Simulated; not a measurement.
Phonon calculation of HfO₂ (part 1 of 2)

The run: phonon calculation of HfO₂ (P2₁/c, 12 atoms in the cell). Method and program: DFT PBE, scalar-relativistic, plane waves, PAW, no spin polarisation.

The structure derives from a Materials Project entry. It belongs to a series of runs on one base structure; here: dielectric tensors at the zone centre, without U. Figures and captions count atoms from 1; the log counts them from 0 in places.

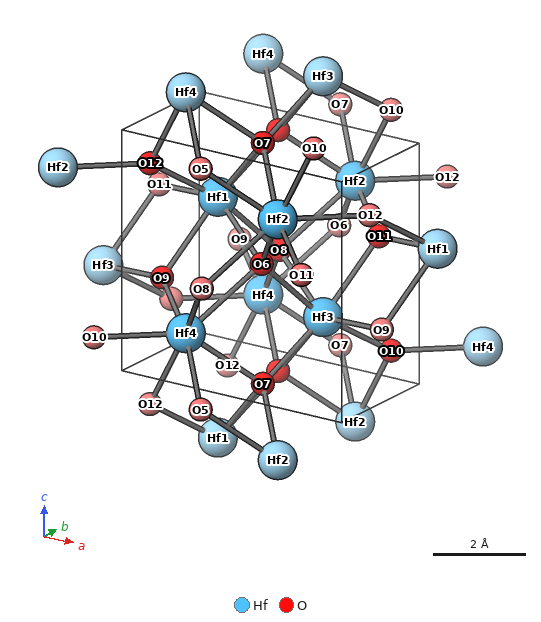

**Figure 1.** The input geometry (ball-and-stick view of the cell of the calculation, seen slightly off an axis; neighbours outside the cell are drawn fainter; atoms are numbered from 1 in the order of the input). An atom can appear more than once, as a periodic image. Near neighbours in the periodic cell (some may lie outside the picture): Hf has 7 O at 2.05 to 2.27 Å; O has 4 Hf at 2.16 to 2.27 Å; O has 3 Hf at 2.05 to 2.15 Å.

Results in brief

| quantity | value |
| --- | --- |
| outcome | converged |
| space group (tolerance 0.01 Å) | P2₁/c (14) |
| electrons treated | 152 |
| free energy | −67446.7199 eV |
| Fermi energy | 13.693 eV |
| gap on the k-point mesh | 4.04 eV |
| ε∞ (xx, yy, zz) | 4.94, 4.95, 4.67 |
| hardware | 8 threads of Intel Xeon @ 2.50GHz (Skylake/Cascade Lake), 189 GiB of memory available, shared host |
| wall time | 5.3 min (CPU time 31 min) |
| peak memory | 2.5 GiB |

Remarks

Spin–orbit coupling is left out, which matters for Hf.

Input file
```yaml
crystal:
  lattice:
    - [5.1609167999, 0.0, -0.0053390239]
    - [0.0, 5.2121153012, 0.0]
    - [-0.8931003676, 0.0, 5.2769006698]
  atoms:
    - { symbol: Hf, position: [0.2757342966, 0.4570632134, 0.7083729895] }
    - { symbol: Hf, position: [0.7242657034, 0.9570632134, 0.7916270105] }
    - { symbol: Hf, position: [0.7242657034, 0.5429367866, 0.2916270105] }
    - { symbol: Hf, position: [0.2757342966, 0.0429367866, 0.2083729895] }
    - { symbol: O, position: [0.4491832238, 0.7427866284, 0.9766468725] }
    - { symbol: O, position: [0.5508167762, 0.2427866284, 0.5233531275] }
    - { symbol: O, position: [0.5508167762, 0.2572133716, 0.0233531275] }
    - { symbol: O, position: [0.4491832238, 0.7572133716, 0.4766468725] }
    - { symbol: O, position: [0.0671205936, 0.3286479051, 0.3484179347] }
    - { symbol: O, position: [0.9328794064, 0.8286479051, 0.1515820653] }
    - { symbol: O, position: [0.9328794064, 0.6713520949, 0.6515820653] }
    - { symbol: O, position: [0.0671205936, 0.1713520949, 0.8484179347] }
basis:
  ecutwfc: 420
kpoints:
  mp_grid: { grid: [4, 4, 4] }
hamiltonian:
  xc: pbe
scf:
  occupations: { method: fixed }
output: {}
phonons:
  method: dfpt
  dielectric: true
  rigid_motions: translations
```

Run as:
```bash
dft run input.yaml --threads 8 --pin off --max-ram 16384MiB --backend cpu --events-out ev --progress --plain --runs-dir out
```

The program's output
```
Engine: dft, x86_64-unknown-linux-gnu
Pseudopotentials: kind: paw
Pseudopotential: Hf, paw, valence charge 26, recommended cutoff 420 eV (normal), Hf.paw
Pseudopotential: O, paw, valence charge 6, recommended cutoff 420 eV (normal), O.paw
Functional definition: PBE
  parameter kappa = 0.804
  parameter beta = 0.06672455060314922
  exchange = pbe_x(kappa = kappa, mu = beta*pi^2/3)
  correlation = pbe_c(beta = beta)
Crystal: 12 atoms, lattice volume = 141.920 Å³
Basis set: ecut = 420 eV, 2773 PW (Γ), exchange–correlation on 72×72×72 points (8 copies of the dense FFT grid, shifted against one another)
Bands: 92, of which v1, the nominal top of the filled ones, is band 76 counted from 1 (75 counted from 0)
Symmetry: 4 space group operations
k-points: 36 of 64 (irreducible under 1 space group operation, time reversal used)
Non-local potential: Hf, projectors of the file, l = 0: 3, l = 1: 2, l = 2: 2, l = 3: 3
Non-local potential: O, projectors of the file, l = 0: 2, l = 1: 2, l = 2: 1
PAW form: soft (Blöchl's): semilocal exchange-correlation on the pseudo side does not see the compensation charge
PAW one-centre angular grid: Hf, 590 points (default); XC on 64 Gauss nodes
PAW one-centre angular grid: O, 110 points (default); XC on 64 Gauss nodes
Initial density: superposition of atomic densities (neutral atoms: chi_scale 0, normalization atom), corrected by the library's trained network
Initial wavefunctions: pseudopotential atomic-orbital guess
Functional: x = pbe(κ = 0.804, μ = 0.2195149727645171), c = pbe(β = 0.06672455060314922)
SCF iter   1: F=—  HF=-67446.717507 eV  |F-HF|=—  |Δ(HF+E_count)|=         —  Δρ=2.83e-3  dr2=4.57e-3  ethr=1.77e-3  ⟨swp⟩=3.8  Hψ=9086  notcnv=0  defer=430
preconditioner: auto → Resta (q_TF=auto, 2.760 Å⁻¹)  ε∞=5.3  [insulator: Δε(μ)=4.050 eV  Ē_g=18.105 eV  n_scr=52 (ndim 8)  ℏωp=37.4 eV  f_vac=0.081  ε∞_Penn≈5.3]
SCF iter   2: F=—  HF=-67446.718988 eV  |F-HF|=—  |Δ(HF+E_count)|=   1.48e-3  Δρ=1.46e-3  dr2=1.03e-3  ethr=3.01e-6  ⟨swp⟩=2.0  Hψ=6433  notcnv=0  defer=504
SCF iter   3: F=—  HF=-67446.719770 eV  |F-HF|=—  |Δ(HF+E_count)|=   7.82e-4  Δρ=5.35e-4  dr2=2.50e-4  ethr=6.75e-7  ⟨swp⟩=2.0  Hψ=5103  notcnv=0  defer=504
SCF iter   4: F=—  HF=-67446.719905 eV  |F-HF|=—  |Δ(HF+E_count)|=   1.35e-4  Δρ=1.07e-4  dr2=1.47e-5  ethr=1.64e-7  ⟨swp⟩=2.0  Hψ=5100  notcnv=0  defer=384
SCF iter   5: F=—  HF=-67446.719917 eV  |F-HF|=—  |Δ(HF+E_count)|=   1.19e-5  Δρ=5.04e-5  dr2=3.78e-6  ethr=9.70e-9  ⟨swp⟩=2.0  Hψ=5116  notcnv=0  defer=376
SCF iter   6: F=—  HF=-67446.719914 eV  |F-HF|=—  |Δ(HF+E_count)|=   2.93e-6  Δρ=2.30e-5  dr2=6.28e-7  ethr=2.49e-9  ⟨swp⟩=2.0  Hψ=5096  notcnv=0  defer=376
SCF iter   7: F=—  HF=-67446.719914 eV  |F-HF|=—  |Δ(HF+E_count)|=   1.12e-7  Δρ=6.34e-6  dr2=6.62e-8  ethr=4.13e-10  ⟨swp⟩=2.0  Hψ=5111  notcnv=0  defer=376
SCF iter   8: F=—  HF=-67446.719914 eV  |F-HF|=—  |Δ(HF+E_count)|=   1.18e-7  Δρ=3.23e-6  dr2=1.43e-8  ethr=4.35e-11  ⟨swp⟩=2.0  Hψ=5672  notcnv=0  defer=376
SCF iter   9: F=—  HF=-67446.719914 eV  |F-HF|=—  |Δ(HF+E_count)|=   1.40e-8  Δρ=1.13e-6  dr2=2.07e-9  ethr=9.39e-12  ⟨swp⟩=2.0  Hψ=5659  notcnv=0  defer=376
SCF iter  10: F=—  HF=-67446.719914 eV  |F-HF|=—  |Δ(HF+E_count)|=   2.23e-9  Δρ=4.04e-7  dr2=2.24e-10  ethr=1.36e-12  ⟨swp⟩=2.0  Hψ=5672  notcnv=0  defer=376
SCF iter  11: F=-67446.719914 eV  HF=-67446.719914 eV  |F-HF|=1.46e-11  |Δ(HF+E_count)|=  1.75e-10  Δρ=2.04e-7  dr2=5.09e-11  ethr=1.00e-12  ⟨swp⟩=12.8  Hψ=20603  notcnv=0
SCF 1 converged in 11 iterations: F = -67446.719914 eV  dr2 = 5.09e-11
  greatest PAW one-centre occupation: 0.999 electrons in one spin orbital (limit 2), on the Hf atom at site 3 (counted from 0), in its partial waves of l = 0
NSCF: frozen V_eff on 2 k-points
DFPT response loops at Γ: preconditioner auto → Resta (q_TF=auto, 2.760 Å⁻¹)  ε∞=3.9 (no band partly filled); β = 1.00, the filter's whole step (`scf.mixing.beta` (0.50) is not read by the response loops at its default; to damp them type it under 1.00, their step now; it binds the ground state too); Broyden in place of MSR1
── the response to a field inside a basis, on 6×6×6 k-points: an SCF that follows is theirs, and a resumed run solves both again ──
Bands: 77, of which v1, the nominal top of the filled ones, is band 76 counted from 1 (75 counted from 0)
k-points: 54 of 216
Initial density: handed on by an earlier stage of this run
Initial wavefunctions: pseudopotential atomic-orbital guess (no wavefunctions were taken with the density)
Eigensolver: Dense (54 Hₖ)
SCF iter   1: F=—  HF=-67446.528613 eV  |F-HF|=—  |Δ(HF+E_count)|=         —  Δρ=5.58e-4  dr2=8.59e-5  ethr=1.00e-1
preconditioner: auto → Resta (q_TF=auto, 2.760 Å⁻¹)  ε∞=6.4  [insulator: Δε(μ)=4.132 eV  Ē_g=16.074 eV  n_scr=52 (ndim 8)  ℏωp=37.4 eV  f_vac=0.084  ε∞_Penn≈6.4]
SCF iter   2: F=—  HF=-67446.528635 eV  |F-HF|=—  |Δ(HF+E_count)|=   2.14e-5  Δρ=2.95e-4  dr2=2.58e-5  ethr=5.65e-8
SCF iter   3: F=—  HF=-67446.528648 eV  |F-HF|=—  |Δ(HF+E_count)|=   1.35e-5  Δρ=1.61e-4  dr2=8.03e-6  ethr=1.70e-8
SCF iter   4: F=—  HF=-67446.528655 eV  |F-HF|=—  |Δ(HF+E_count)|=   6.20e-6  Δρ=1.81e-5  dr2=2.95e-7  ethr=5.29e-9
SCF iter   5: F=-67446.528655 eV  HF=-67446.528654 eV  |F-HF|=1.03e-8  |Δ(HF+E_count)|=   2.42e-8  Δρ=7.35e-6  dr2=5.00e-8  ethr=1.94e-10
SCF 1 converged in 5 iterations: F = -67446.528655 eV  dr2 = 5.00e-8
DFPT response loops at Γ: preconditioner auto → Resta (q_TF=auto, 2.760 Å⁻¹)  ε∞=3.8 (no band partly filled); β = 1.00, the filter's whole step (`scf.mixing.beta` (0.50) is not read by the response loops at its default; to damp them type it under 1.00, their step now; it binds the ground state too); Broyden in place of MSR1
SCF converged after 11 iterations
Free energy (F): -67446.719914 eV
Harris-Foulkes:  -67446.719914 eV  (|F-HF|=1.46e-11)
Internal energy: -67446.719914 eV  (E = F + TS)
E sigma→0 (E₀):  -67446.719914 eV
Fermi energy:    13.693169 eV
--- Per-component energies (eV) ---
  E_band       = -65.873667
  E_kinetic    = 3083.599870
  E_local      = -24891.786369  (includes V_loc(G=0)·N_el)
  E_nonlocal   = -4588.408617
  E_hartree    = 11366.257184
  E_xc         = -1789.863684
  E_vxc        = -1817.433021  (∫ρ·V_xc dr)
  E_paw        = -28972.829323  (= ΣΔE_a)
  E_vpaw       = 5415.620537  (= ΣTr[D̂ρ^β])
  E_aug_tail   = 0.019861  (compensation charges beyond the density's cutoff)
  E_ewald      = -21653.708835
  E_smearing   = -0.000000  (= −TS)
  E_closure    = 0.000000  (closes the sum)
  Σ components = -67446.719914   (vs F -67446.719914, Δ=0.00e0)
--- Band table (eV; the first three rows and the last of 36) ---
  k-point 0: bands = ["-46.7710", "-46.7533", "-46.7509", "-46.7502", "-15.8114", "-15.7860", "-15.7591", "-15.5945", "-15.5272", "-15.4946", "-15.4709", "-15.4365", "-15.4088", "-15.4086", "-15.3578", "-15.3069", "-4.2915", "-2.9983", "-2.8827", "-2.8298", "-2.4080", "-2.3972", "-2.2961", "-2.2054", "3.3372", "3.3460", "3.3489", "3.3493", "3.3562", "3.3569", "3.3626", "3.3659", "3.3671", "3.3683", "3.3706", "3.3725", "3.3745", "3.3749", "3.3765", "3.3807", "3.3868", "3.3872", "3.3886", "3.3912", "3.3951", "3.4004", "3.4041", "3.4121", "3.4200", "3.4321", "3.4441", "3.4786", "8.3167", "8.4215", "8.9324", "9.1454", "9.2402", "9.5718", "10.3313", "10.6395", "10.8098", "10.9814", "11.0039", "11.1329", "11.6664", "11.8260", "11.8454", "11.9022", "12.0803", "12.5731", "12.5783", "12.6936", "13.1386", "13.1939", "13.4859", "13.6932", "18.2230", "18.6857", "18.7940", "19.1450", "19.3201", "19.4470", "19.6381", "19.8506", "20.0886", "20.2441", "20.6997", "20.8972", "21.1238", "21.5282", "21.8373", "22.3206"]
```
